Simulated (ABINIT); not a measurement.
**Electronic-structure run of Bi2TeSe2 (part 2 of 4)**

The same run, continued: Bi2TeSe2 (R-3m, 5 atoms in the cell); Kohn-Sham DFT of a periodic cell, PBEsol, JTH PAW PBE v2.0, no spin polarisation (ABINIT 10.8.3); cutoff 598.65 eV, 7×7×7 k-mesh, fermi-dirac of 0.05 eV. The structure derives from an entry of the Crystallography Open Database.

Geometry of the input (Å; fractional positions):
```
2.0915  1.2075  9.7123
-2.0915  1.2075  9.7123
0.0000  -2.4151  9.7123
Bi 0.6019  0.6019  0.6019
Bi 0.3981  0.3981  0.3981
Te 0.0000  0.0000  0.0000
Se 0.7884  0.7884  0.7884
Se 0.2116  0.2116  0.2116
```

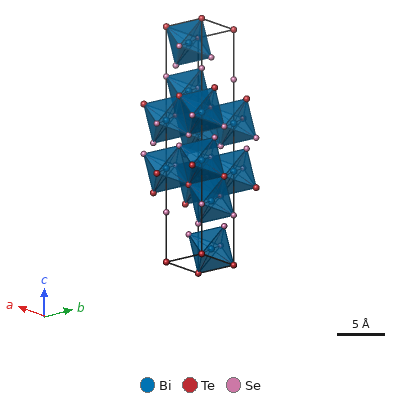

**Figure 1.** The input geometry (polyhedral view of the cell 3 times as large as that of the calculation, set on its symmetry axes, seen at an oblique angle; polyhedra are completed across the faces of the cell). An atom can appear more than once, as a periodic image.

### What the program printed, continued
```
================================================================================
== DATASET  2 ==================================================================

--- !DatasetInfo
iteration_state: {dtset: 2, }
dimensions: {natom: 5, nkpt: 22, mband: 35, nsppol: 1, nspinor: 1, nspden: 1, mpw: 4917, }
cutoff_energies: {ecut:  22.0, pawecutdg:  44.0, }
electrons: {nelect:   4.80000000E+01, charge:   0.00000000E+00, occopt:   3.00000000E+00, tsmear:   1.83746611E-03, }
meta: {optdriver: 0, ionmov: 0, optcell: 0, iscf: -2, paral_kgb: 0, }
...

 mkfilename : getden/=0, take file _DEN from output of DATASET   1.

 Real(R)+Recip(G) space primitive vectors, cartesian coordinates (Bohr,Bohr^-1):
 R(1)=  3.9523622  2.2818974 18.3536500  G(1)=  0.1265066  0.0730386  0.0181617
 R(2)= -3.9523622  2.2818974 18.3536500  G(2)= -0.1265066  0.0730386  0.0181617
 R(3)=  0.0000000 -4.5637948 18.3536500  G(3)=  0.0000000 -0.1460773  0.0181617
 Unit cell volume ucvol=  9.9317674E+02 bohr^3
 Angles (23,13,12)=  2.41252721E+01  2.41252721E+01  2.41252721E+01 degrees

 Coarse grid specifications (used for wave-functions):

 getcut: wavevector=  0.0000  0.0000  0.0000  ngfft=  80  80  80
         ecut(hartree)=     22.000   => boxcut(ratio)=   2.00462

 Fine grid specifications (used for densities):

 getcut: wavevector=  0.0000  0.0000  0.0000  ngfft= 120 120 120
         ecut(hartree)=     44.000   => boxcut(ratio)=   2.12504
--------------------------------------------------------------------------------

================================================================================
 Non-SCF case, kpt    1 (  0.00000  0.00000  0.00000), residuals and eigenvalues=
  8.39E-12  7.77E-12  8.08E-12  7.73E-12  7.56E-12  6.07E-12  6.87E-12  4.02E-12
  6.15E-12  4.94E-12  6.11E-12  8.28E-12  7.76E-12  6.13E-12  5.45E-12  6.47E-12
  4.77E-12  3.07E-12  5.10E-12  5.66E-12  7.09E-12  3.77E-12  5.41E-12  8.71E-12
  8.09E-12  5.36E-12  7.33E-12  4.61E-12  5.74E-12  6.26E-12  3.60E-12  6.90E-12
  8.79E-11  5.84E-11  3.70E-07
 -7.8931E-01 -7.8931E-01 -7.8919E-01 -7.8919E-01 -7.8900E-01 -7.8888E-01
 -7.8869E-01 -7.8869E-01 -7.8852E-01 -7.8852E-01 -4.6754E-01 -4.3513E-01
 -3.9989E-01 -3.0895E-01 -2.4248E-01 -2.0913E-02 -1.9068E-02 -1.4146E-02
 -1.4146E-02 -1.4695E-03 -1.4695E-03  2.0732E-02  2.0732E-02  5.4996E-02
  7.0238E-02  9.0980E-02  9.0980E-02  1.3829E-01  1.5459E-01  1.5459E-01
  2.5358E-01  2.8449E-01  2.8449E-01  2.8752E-01  3.0829E-01
 Non-SCF case, kpt    2 (  0.03846  0.00000  0.00000), residuals and eigenvalues=
  8.96E-12  6.11E-12  7.88E-12  4.30E-12  4.95E-12  5.61E-12  5.06E-12  5.72E-12
  4.88E-12  5.44E-12  3.78E-12  8.99E-12  5.06E-12  7.78E-12  6.02E-12  7.41E-12
  8.87E-12  6.66E-12  5.92E-12  3.76E-12  4.46E-12  6.80E-12  7.37E-12  7.02E-12
  8.11E-12  5.64E-12  7.04E-12  8.10E-12  9.83E-12  8.00E-12  3.00E-12  1.09E-11
  2.90E-11  2.81E-08  5.07E-06
 -7.8932E-01 -7.8930E-01 -7.8919E-01 -7.8918E-01 -7.8899E-01 -7.8888E-01
 -7.8869E-01 -7.8869E-01 -7.8853E-01 -7.8852E-01 -4.6701E-01 -4.3472E-01
 -3.9954E-01 -3.0911E-01 -2.4320E-01 -2.8682E-02 -2.5681E-02 -1.7019E-02
 -7.6271E-03  5.4697E-04  4.0211E-03  1.4826E-02  1.8938E-02  4.9569E-02
  7.6644E-02  9.3306E-02  9.6333E-02  1.4074E-01  1.5188E-01  1.5447E-01
  2.5344E-01  2.7092E-01  2.8532E-01  2.9994E-01  3.1175E-01
 Non-SCF case, kpt    3 (  0.07692  0.00000  0.00000), residuals and eigenvalues=
  8.07E-12  5.05E-12  9.76E-12  5.28E-12  5.19E-12  8.07E-12  4.38E-12  5.17E-12
  9.09E-12  9.96E-12  4.72E-12  5.09E-12  9.25E-12  6.24E-12  7.74E-12  7.86E-12
  4.98E-12  4.34E-12  8.43E-12  9.14E-12  8.47E-12  9.40E-12  4.98E-12  4.17E-12
  5.08E-12  5.20E-12  5.67E-12  9.90E-12  5.41E-12  5.56E-12  3.00E-12  8.70E-12
  7.23E-11  1.97E-08  5.20E-06
 -7.8934E-01 -7.8927E-01 -7.8921E-01 -7.8914E-01 -7.8897E-01 -7.8886E-01
 -7.8870E-01 -7.8869E-01 -7.8854E-01 -7.8851E-01 -4.6543E-01 -4.3351E-01
 -3.9849E-01 -3.0964E-01 -2.4534E-01 -4.1103E-02 -3.4748E-02 -2.2942E-02
 -9.2906E-03  3.4749E-03  9.0111E-03  1.4262E-02  1.4799E-02  3.8844E-02
  8.8900E-02  9.9318E-02  1.0690E-01  1.4346E-01  1.4993E-01  1.5431E-01
  2.4952E-01  2.6033E-01  2.8787E-01  3.0916E-01  3.2070E-01
 Non-SCF case, kpt    4 (  0.11538  0.00000  0.00000), residuals and eigenvalues=
  6.45E-12  6.30E-12  5.08E-12  6.78E-12  7.76E-12  6.04E-12  5.59E-12  5.40E-12
  5.64E-12  7.97E-12  2.43E-12  4.27E-12  2.84E-12  8.86E-12  5.21E-12  7.31E-12
  5.71E-12  8.60E-12  4.68E-12  7.04E-12  8.78E-12  5.72E-12  7.89E-12  5.85E-12
  9.01E-12  5.55E-12  8.11E-12  8.29E-12  9.94E-12  9.88E-12  4.95E-12  6.82E-12
  1.71E-11  1.44E-08  2.00E-05
 -7.8938E-01 -7.8924E-01 -7.8922E-01 -7.8909E-01 -7.8893E-01 -7.8885E-01
 -7.8871E-01 -7.8869E-01 -7.8857E-01 -7.8851E-01 -4.6279E-01 -4.3151E-01
 -3.9679E-01 -3.1059E-01 -2.4894E-01 -5.3826E-02 -4.4545E-02 -2.9782E-02
 -2.2794E-02  2.4515E-03  1.2459E-02  1.2639E-02  2.0102E-02  3.0984E-02
  9.9925E-02  1.0690E-01  1.1687E-01  1.3621E-01  1.5473E-01  1.6257E-01
  2.3728E-01  2.5950E-01  2.9228E-01  3.1365E-01  3.3056E-01
 Non-SCF case, kpt    5 (  0.15385  0.00000  0.00000), residuals and eigenvalues=
  9.31E-12  7.85E-12  7.18E-12  2.64E-12  5.84E-12  6.51E-12  6.41E-12  4.33E-12
  5.78E-12  7.21E-12  5.63E-12  9.42E-12  4.04E-12  4.95E-12  2.88E-12  8.02E-12
  6.36E-12  5.07E-12  5.78E-12  7.97E-12  5.39E-12  9.44E-12  9.36E-12  8.43E-12
  9.03E-12  6.80E-12  4.90E-12  7.08E-12  5.36E-12  5.55E-12  6.75E-12  9.43E-12
  2.66E-10  3.83E-09  2.99E-05
 -7.8944E-01 -7.8929E-01 -7.8915E-01 -7.8903E-01 -7.8890E-01 -7.8883E-01
 -7.8870E-01 -7.8868E-01 -7.8860E-01 -7.8850E-01 -4.5913E-01 -4.2877E-01
 -3.9447E-01 -3.1210E-01 -2.5398E-01 -6.7143E-02 -5.3717E-02 -3.7131E-02
 -3.6850E-02 -3.5553E-03  1.1211E-02  1.4154E-02  1.6789E-02  3.5724E-02
  1.0738E-01  1.1369E-01  1.1764E-01  1.3841E-01  1.5692E-01  1.7898E-01
  2.2434E-01  2.6180E-01  2.9874E-01  3.1764E-01  3.3802E-01
 Non-SCF case, kpt    6 (  0.19231  0.00000  0.00000), residuals and eigenvalues=
  5.59E-12  2.69E-12  7.68E-12  8.69E-12  2.48E-12  9.32E-12  8.66E-12  8.27E-12
  8.26E-12  4.74E-12  5.13E-12  2.44E-12  5.43E-12  8.39E-12  7.64E-12  7.88E-12
  3.07E-12  5.49E-12  6.98E-12  8.79E-12  6.52E-12  9.66E-12  3.82E-12  7.78E-12
  9.99E-12  5.29E-12  6.86E-12  6.37E-12  7.37E-12  7.32E-12  7.84E-12  9.89E-12
  1.60E-09  1.60E-07  1.89E-04
 -7.8952E-01 -7.8934E-01 -7.8909E-01 -7.8896E-01 -7.8892E-01 -7.8879E-01
 -7.8869E-01 -7.8866E-01 -7.8860E-01 -7.8848E-01 -4.5446E-01 -4.2538E-01
 -3.9164E-01 -3.1431E-01 -2.6034E-01 -8.1354E-02 -6.1266E-02 -4.9420E-02
 -4.3797E-02 -1.0651E-02 -2.8635E-05  1.6048E-02  1.9722E-02  3.9850E-02
  1.1135E-01  1.1215E-01  1.1775E-01  1.4966E-01  1.6207E-01  1.9585E-01
  2.1285E-01  2.6635E-01  3.0738E-01  3.2199E-01  3.4139E-01
 Non-SCF case, kpt    7 (  0.23077  0.00000  0.00000), residuals and eigenvalues=
  7.17E-12  4.49E-12  7.15E-12  5.00E-12  9.56E-12  6.58E-12  4.84E-12  6.77E-12
  5.97E-12  8.36E-12  1.91E-12  4.92E-12  2.56E-12  3.94E-12  7.24E-12  7.77E-12
  6.83E-12  7.37E-12  9.92E-12  4.02E-12  7.73E-12  9.17E-12  6.31E-12  9.42E-12
  8.12E-12  4.95E-12  5.61E-12  7.54E-12  6.16E-12  5.92E-12  3.82E-12  4.42E-12
  1.42E-07  7.26E-08  9.29E-06
 -7.8960E-01 -7.8941E-01 -7.8904E-01 -7.8895E-01 -7.8890E-01 -7.8875E-01
 -7.8869E-01 -7.8861E-01 -7.8854E-01 -7.8845E-01 -4.4883E-01 -4.2142E-01
 -3.8839E-01 -3.1739E-01 -2.6781E-01 -9.5949E-02 -6.6708E-02 -5.9354E-02
 -5.0378E-02 -1.7555E-02 -1.0878E-02  1.7487E-02  2.0814E-02  3.9914E-02
  1.0648E-01  1.1599E-01  1.1870E-01  1.6150E-01  1.7004E-01  2.0190E-01
  2.1210E-01  2.7358E-01  3.1681E-01  3.1826E-01  3.4015E-01
 Non-SCF case, kpt    8 (  0.26923  0.00000  0.00000), residuals and eigenvalues=
  4.35E-12  5.64E-12  9.64E-12  7.39E-12  4.11E-12  7.48E-12  9.30E-12  8.25E-12
  5.08E-12  4.76E-12  4.71E-12  4.81E-12  2.44E-12  4.89E-12  7.78E-12  5.24E-12
  5.22E-12  5.68E-12  7.11E-12  2.90E-12  9.00E-12  9.16E-12  5.70E-12  7.93E-12
  9.37E-12  5.85E-12  9.89E-12  2.84E-12  6.54E-12  4.99E-12  8.08E-12  2.95E-11
  4.40E-10  1.51E-08  7.64E-05
 -7.8970E-01 -7.8948E-01 -7.8901E-01 -7.8900E-01 -7.8885E-01 -7.8877E-01
 -7.8863E-01 -7.8854E-01 -7.8847E-01 -7.8841E-01 -4.4230E-01 -4.1706E-01
 -3.8490E-01 -3.2148E-01 -2.7601E-01 -1.1004E-01 -7.0074E-02 -6.7125E-02
 -5.6403E-02 -2.3867E-02 -2.0896E-02  1.8416E-02  1.8737E-02  3.7705E-02
  1.0271E-01  1.1758E-01  1.2100E-01  1.7174E-01  1.7941E-01  1.9416E-01
  2.2349E-01  2.8278E-01  3.0594E-01  3.3134E-01  3.5141E-01
 Non-SCF case, kpt    9 (  0.30769  0.00000  0.00000), residuals and eigenvalues=
  8.15E-12  5.80E-12  3.93E-12  6.82E-12  7.06E-12  7.44E-12  7.92E-12  8.66E-12
  6.16E-12  4.31E-12  1.72E-12  4.06E-12  6.79E-12  2.31E-12  6.93E-12  9.36E-12
  6.54E-12  6.77E-12  5.15E-12  9.17E-12  8.21E-12  8.43E-12  3.73E-12  5.94E-12
  9.14E-12  4.98E-12  7.67E-12  6.00E-12  3.38E-12  6.20E-12  4.79E-12  5.13E-12
  7.73E-12  9.56E-07  7.41E-05
 -7.8979E-01 -7.8955E-01 -7.8904E-01 -7.8900E-01 -7.8881E-01 -7.8881E-01
 -7.8856E-01 -7.8845E-01 -7.8840E-01 -7.8836E-01 -4.3494E-01 -4.1249E-01
 -3.8140E-01 -3.2660E-01 -2.8448E-01 -1.2290E-01 -7.3515E-02 -7.0994E-02
 -6.1723E-02 -2.9892E-02 -2.9393E-02  1.2530E-02  1.8927E-02  3.6298E-02
  9.9012E-02  1.1551E-01  1.2751E-01  1.7905E-01  1.8836E-01  1.8873E-01
  2.3077E-01  2.8556E-01  3.0518E-01  3.4653E-01  3.6529E-01
 Non-SCF case, kpt   10 (  0.34615  0.00000  0.00000), residuals and eigenvalues=
  7.34E-12  4.46E-12  4.65E-12  8.82E-12  8.81E-12  3.97E-12  9.12E-12  9.01E-12
  6.09E-12  9.49E-12  9.05E-12  7.69E-12  3.85E-12  5.49E-12  9.81E-12  8.12E-12
  2.91E-12  6.05E-12  8.60E-12  5.49E-12  5.30E-12  6.08E-12  4.67E-12  3.97E-12
  4.93E-12  7.64E-12  7.80E-12  5.19E-12  6.45E-12  5.70E-12  5.01E-12  5.60E-12
  5.41E-11  1.44E-06  9.23E-05
 -7.8988E-01 -7.8961E-01 -7.8907E-01 -7.8901E-01 -7.8884E-01 -7.8878E-01
 -7.8849E-01 -7.8837E-01 -7.8833E-01 -7.8829E-01 -4.2688E-01 -4.0799E-01
 -3.7829E-01 -3.3249E-01 -2.9273E-01 -1.3402E-01 -7.7689E-02 -7.0792E-02
 -6.6221E-02 -3.7665E-02 -3.4023E-02  3.6888E-03  1.9143E-02  3.6154E-02
  9.5227E-02  1.1321E-01  1.3485E-01  1.8085E-01  1.8680E-01  1.9702E-01
  2.3377E-01  2.7817E-01  3.1923E-01  3.6366E-01  3.7981E-01
 Non-SCF case, kpt   11 (  0.38462  0.00000  0.00000), residuals and eigenvalues=
  6.43E-12  3.30E-12  4.73E-12  3.81E-12  7.22E-12  3.39E-12  3.51E-12  4.05E-12
  8.05E-12  3.66E-12  2.38E-12  7.89E-12  2.39E-12  6.98E-12  2.83E-12  3.68E-12
  8.05E-12  8.39E-12  4.20E-12  3.75E-12  6.73E-12  4.24E-12  4.95E-12  4.33E-12
  4.92E-12  4.84E-12  4.84E-12  5.03E-12  5.41E-12  3.41E-12  9.14E-12  6.40E-12
  7.54E-09  7.13E-05  3.15E-04
 -7.8995E-01 -7.8967E-01 -7.8910E-01 -7.8901E-01 -7.8887E-01 -7.8877E-01
 -7.8843E-01 -7.8829E-01 -7.8827E-01 -7.8823E-01 -4.1831E-01 -4.0388E-01
 -3.7628E-01 -3.3841E-01 -3.0027E-01 -1.4304E-01 -8.0433E-02 -6.9805E-02
 -6.9358E-02 -4.3904E-02 -3.7685E-02 -5.7173E-03  1.9182E-02  3.6534E-02
  9.1694E-02  1.1110E-01  1.4216E-01  1.7891E-01  1.8769E-01  2.0372E-01
  2.3352E-01  2.7113E-01  3.3725E-01  3.8270E-01  3.9174E-01
 Non-SCF case, kpt   12 (  0.42308  0.00000  0.00000), residuals and eigenvalues=
  8.65E-12  3.55E-12  9.40E-12  6.83E-12  6.52E-12  7.04E-12  6.10E-12  4.19E-12
  7.02E-12  4.10E-12  5.67E-12  4.32E-12  3.27E-12  6.56E-12  1.98E-12  9.21E-12
  3.86E-12  7.94E-12  9.09E-12  4.51E-12  7.09E-12  5.15E-12  9.44E-12  9.52E-12
  3.92E-12  7.48E-12  6.50E-12  5.05E-12  5.49E-12  4.06E-12  6.21E-12  6.62E-12
  2.10E-09  2.55E-04  2.59E-05
 -7.9001E-01 -7.8971E-01 -7.8912E-01 -7.8902E-01 -7.8889E-01 -7.8876E-01
 -7.8839E-01 -7.8823E-01 -7.8823E-01 -7.8818E-01 -4.0963E-01 -4.0052E-01
 -3.7648E-01 -3.4306E-01 -3.0658E-01 -1.4968E-01 -8.1921E-02 -7.2411E-02
 -6.7568E-02 -4.8124E-02 -4.0331E-02 -1.4245E-02  1.9139E-02  3.7011E-02
  8.8823E-02  1.0945E-01  1.4863E-01  1.7761E-01  1.8714E-01  2.0857E-01
  2.3155E-01  2.6620E-01  3.5632E-01  3.9845E-01  4.0202E-01
 Non-SCF case, kpt   13 (  0.46154  0.00000  0.00000), residuals and eigenvalues=
  4.02E-12  9.95E-12  9.08E-12  6.21E-12  7.77E-12  3.17E-12  6.96E-12  6.32E-12
  8.10E-12  8.34E-12  5.27E-12  2.82E-12  4.55E-12  7.41E-12  8.99E-12  5.87E-12
  7.86E-12  3.59E-12  8.05E-12  5.83E-12  5.52E-12  6.10E-12  8.46E-12  9.06E-12
  6.55E-12  4.19E-12  4.83E-12  6.74E-12  2.58E-12  4.12E-12  4.25E-12  3.25E-12
  3.63E-07  1.13E-04  5.96E-05
 -7.9005E-01 -7.8974E-01 -7.8914E-01 -7.8902E-01 -7.8890E-01 -7.8875E-01
 -7.8836E-01 -7.8820E-01 -7.8820E-01 -7.8815E-01 -4.0186E-01 -3.9813E-01
 -3.7936E-01 -3.4543E-01 -3.1094E-01 -1.5376E-01 -8.2527E-02 -7.3991E-02
 -6.6378E-02 -4.9964E-02 -4.1930E-02 -2.0550E-02  1.9085E-02  3.7373E-02
  8.6949E-02  1.0840E-01  1.5330E-01  1.7719E-01  1.8574E-01  2.1147E-01
  2.2949E-01  2.6342E-01  3.7381E-01  4.0314E-01  4.1569E-01
 Non-SCF case, kpt   14 (  0.50000  0.00000  0.00000), residuals and eigenvalues=
  6.14E-12  3.54E-12  2.72E-12  8.49E-12  5.48E-12  9.51E-12  5.89E-12  5.55E-12
  9.72E-12  9.41E-12  8.08E-12  2.41E-12  6.87E-12  2.56E-12  8.96E-12  8.98E-12
  7.77E-12  6.95E-12  4.31E-12  8.76E-12  9.34E-12  5.29E-12  8.15E-12  4.95E-12
  8.51E-12  4.98E-12  3.92E-12  3.21E-12  8.69E-12  7.38E-12  5.63E-12  6.33E-12
  1.04E-05  1.37E-03  8.48E-04
 -7.9006E-01 -7.8975E-01 -7.8914E-01 -7.8903E-01 -7.8891E-01 -7.8875E-01
 -7.8835E-01 -7.8819E-01 -7.8818E-01 -7.8813E-01 -3.9870E-01 -3.9642E-01
 -3.8188E-01 -3.4600E-01 -3.1254E-01 -1.5513E-01 -8.2663E-02 -7.4521E-02
 -6.6063E-02 -5.0243E-02 -4.2465E-02 -2.2982E-02  1.9062E-02  3.7507E-02
  8.6299E-02  1.0805E-01  1.5505E-01  1.7718E-01  1.8499E-01  2.1244E-01
  2.2863E-01  2.6253E-01  3.8260E-01  4.1548E-01  4.2153E-01
 Non-SCF case, kpt   15 (  0.50000  0.02212 -0.02212), residuals and eigenvalues=
  9.92E-12  5.54E-12  7.10E-12  7.84E-12  8.14E-12  7.65E-12  4.80E-12  9.25E-12
  5.59E-12  5.12E-12  4.63E-12  6.51E-12  7.23E-12  4.45E-12  2.79E-12  3.79E-12
  5.79E-12  6.17E-12  5.61E-12  6.58E-12  1.99E-12  9.46E-12  3.91E-12  8.28E-12
  4.49E-12  3.99E-12  3.60E-12  8.40E-12  8.63E-12  9.32E-12  7.44E-12  2.95E-12
  1.48E-07  7.46E-06  6.53E-05
 -7.9005E-01 -7.8974E-01 -7.8913E-01 -7.8904E-01 -7.8890E-01 -7.8876E-01
 -7.8836E-01 -7.8820E-01 -7.8818E-01 -7.8814E-01 -3.9840E-01 -3.9611E-01
 -3.8141E-01 -3.4611E-01 -3.1336E-01 -1.5461E-01 -8.5102E-02 -7.9908E-02
 -6.5384E-02 -4.4433E-02 -4.1085E-02 -2.2278E-02  1.3077E-02  3.3924E-02
  9.2990E-02  1.1145E-01  1.5511E-01  1.7877E-01  1.8643E-01  2.1042E-01
  2.2859E-01  2.6185E-01  3.7680E-01  4.0379E-01  4.1569E-01
 Non-SCF case, kpt   16 (  0.50000  0.04424 -0.04424), residuals and eigenvalues=
  4.75E-12  6.21E-12  6.46E-12  8.18E-12  6.81E-12  4.97E-12  9.05E-12  6.95E-12
  4.48E-12  6.68E-12  2.62E-12  2.38E-12  2.22E-12  9.11E-12  7.45E-12  2.87E-12
  5.03E-12  4.61E-12  3.92E-12  5.88E-12  6.65E-12  4.53E-12  7.33E-12  6.99E-12
```

The PBEsol band structure behind this (5 atoms in its input) needed 21 min of wall time on one thread of Arm Neoverse V2. Command: `abinit run.abi > log 2>&1`. The host was shared with other jobs.
